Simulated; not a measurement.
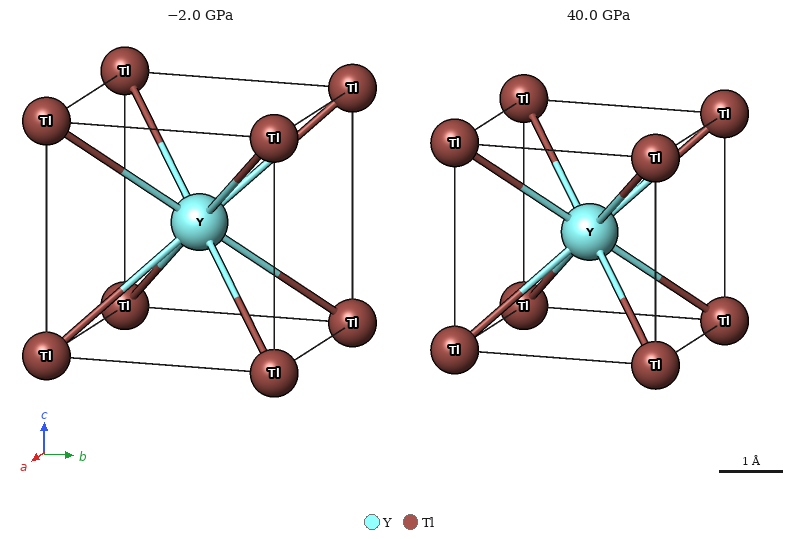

Solid YTl (set up in Pm-3m), relaxed (cell and atoms) at several target pressures. The picture shows the first and the last member. Style: ball-and-stick. Shown: the cell of the calculation, slightly off an axis.

Computed with an electronic-structure code: DFT PBE, scalar-relativistic, plane waves, PAW. Settings: plane-wave cutoff 420 eV; k-point mesh 12 × 12 × 12; occupations gaussian; smearing width 0.1 eV; no spin polarisation; cell and atoms relaxed; force threshold 0.008 eV/Å.

| pressure (GPa) | volume (Å³/atom) | a (Å) |
| --- | --- | --- |
| −2.0 | 28.620 | 3.854 |
| 0.0 | 27.492 | 3.803 |
| 2.0 | 26.577 | 3.760 |
| 5.0 | 25.444 | 3.706 |
| 10.0 | ? | ? |
| 20.0 | 22.079 | 3.535 |
| 40.0 | 19.637 | 3.399 |

Question: Fill in the missing row.

Answer: Murnaghan's form V = V₀(1 + B′P/B₀)^(−1/B′), with V₀ = 27.492 Å³ from the row at zero pressure, fits the other rows with B₀ = 55.2 GPa and B′ = 4.13 (largest miss 0.049 Å³). At 10.0 GPa it gives 27.492 × (1 + 4.13 × 10.0/55.2)^(−1/4.13) = 24.014 Å³ per atom. The calculation gives 24.027 Å³/atom (a = 3.636 Å). The estimate is 0.013 Å³/atom too low. From the first member to the last: Y–Y 3.854 → 3.399 Å, Tl–Y 3.338 → 2.944 Å.

The whole series:

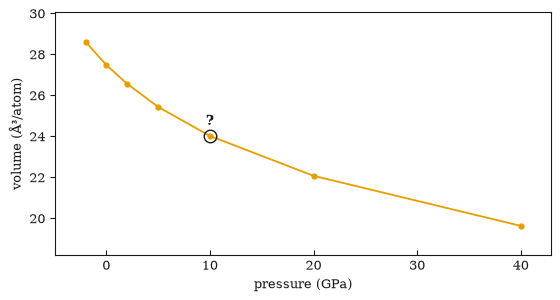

Cost: 7 of the runs behind this (inputs of 2 atoms) needed 10 to 23 s of wall time each (median 13 s), on one thread of Arm Neoverse V1 (where recorded). For example: PBE cell relaxation, 23 s. Launch command of the longest: `dft run input.yaml --threads 1 --pin off --max-ram 2560MiB --backend cpu --events-out ev --progress --plain --runs-dir out`. Some hosts were shared with other jobs. The program was a development build.
